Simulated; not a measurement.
**KBr: density, localisation and related maps**

```yaml
crystal:
  lattice:
    - [6.83232, 0.00000, 0.00000]
    - [0.00000, 6.83232, 0.00000]
    - [0.00000, 0.00000, 6.83232]
  atoms:
    - { symbol: K, position: [0.00000, 0.00000, 0.00000] }
    - { symbol: K, position: [0.50000, 0.50000, 0.00000] }
    - { symbol: K, position: [0.50000, 0.00000, 0.50000] }
    - { symbol: K, position: [0.00000, 0.50000, 0.50000] }
    - { symbol: Br, position: [0.50000, 0.00000, 0.00000] }
    - { symbol: Br, position: [0.00000, 0.50000, 0.00000] }
    - { symbol: Br, position: [0.00000, 0.00000, 0.50000] }
    - { symbol: Br, position: [0.50000, 0.50000, 0.50000] }
```

Space group Fm-3m; changed on purpose from its base cell (volume × 1.06).

Theory: DFT PBE, scalar-relativistic, plane waves, PAW.

In a PAW calculation such maps are meaningful between the atoms, not at the nuclei.

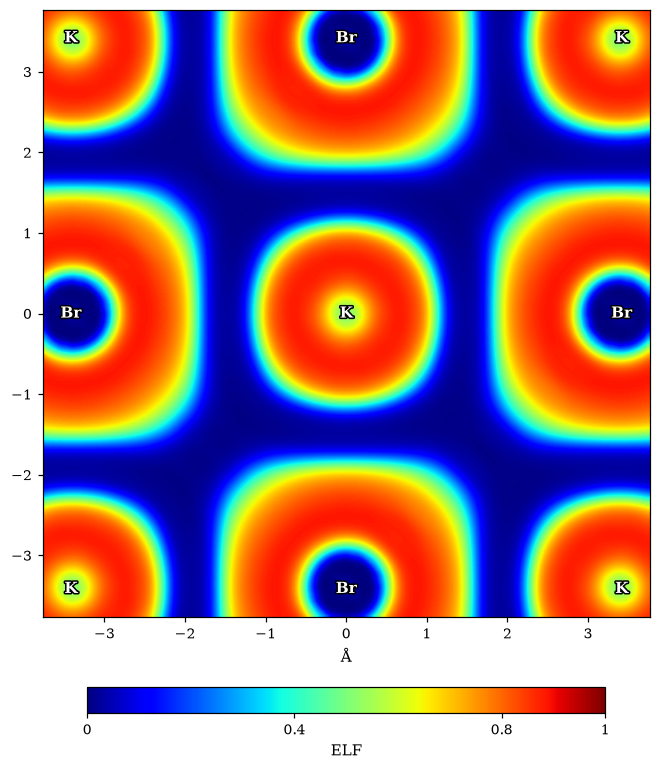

Figure 1. Electron localisation function on the (100) plane of the conventional cell.

### What does the map show?

The section cuts through K and Br sites.
K–Br (3.42 Å): the ELF is about 0.10 at the midpoint (an ionic contact with no shared pair).
The features right at K lie inside the PAW spheres, where the map follows smoothed inner orbitals and isn't to be read closely.

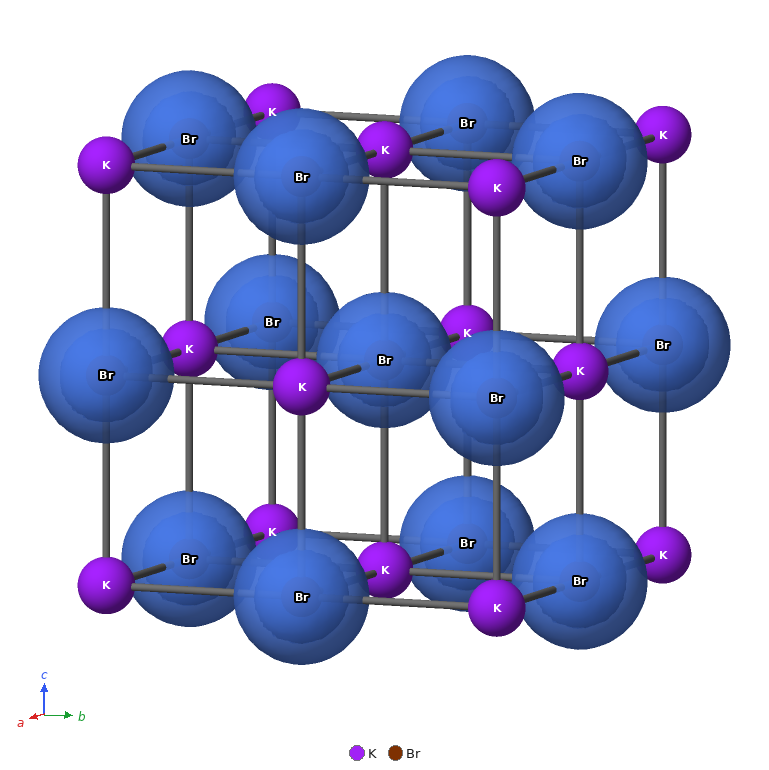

Figure 2. Isosurface of the electron localisation function at 0.85 (blue), seen slightly off an axis. Core shells and regions of very low density are left out. Sticks mark near contacts.

### Where are the electrons localised?

The surface consists of four regions wrapped around Br (the valence shell of each), counted in one cell of 8 atoms. Any copies at cell faces, edges or corners count once.

### Metal or insulator at this level of theory?

It is gapped, with a Kohn–Sham gap of 4.2 eV at the computed k-points, an upper bound to the gap of this method.

Timing: a run of the PBE single point behind this (2 atoms in its input) took 1.4 s (wall time) on one thread of Arm Neoverse V2. Launch command: `dft run input.yaml --threads 1 --pin off --max-ram 2560MiB --backend cpu --events-out ev --progress --plain --runs-dir out`. The host was shared, so the time is rough. The program was a development build.
